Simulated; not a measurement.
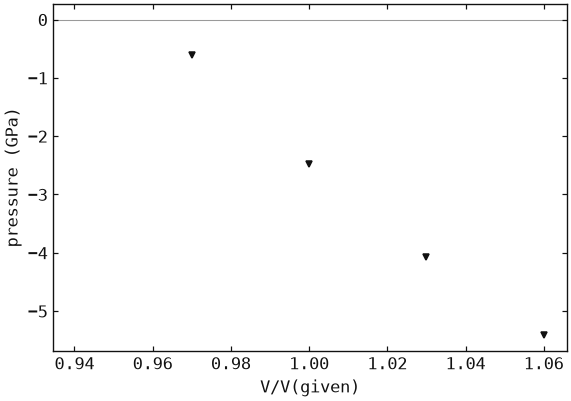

Plotted: pressure against V/V(given) for YTe, space group Fm-3m (No. 225).

The given structure:
```
Y Te
1.0
     0.00000    3.08034    3.08034
     3.08034    0.00000    3.08034
     3.08034    3.08034    0.00000
Y Te
1 1
Cartesian
  0.0000 0.0000 0.0000
  3.0803 3.0803 3.0803
```

Computed with an electronic-structure code: periodic Kohn-Sham DFT of a crystal at fixed atoms, scaled to the stated factor times the given cell; pressure positive in compression. Level: PBEsol.

```csv
setting,value
method,frozen-core PAW
relativity,scalar
k mesh,9×9×9
occupations,Fermi–Dirac
smearing width,0.08 eV
wave cutoff,420 eV
PAW set,soft_2
```

V(given) is 29.23 Å³/atom.

The point at V/V(given) 0.941 is left out of the plot. What does the calculation give there?

```tsv
V/V(given)	pressure (GPa)
0.941	1.579
```

Keep in mind: PAW files made with PBE; no spin-orbit coupling on heavy atoms.

Timing: 5 timed runs behind this (inputs of 2 atoms) took 3 to 11 s of wall time each (median 3.4 s), on one thread of Intel Xeon 6975P-C (Granite Rapids). The hosts were shared, and the program was a development build.
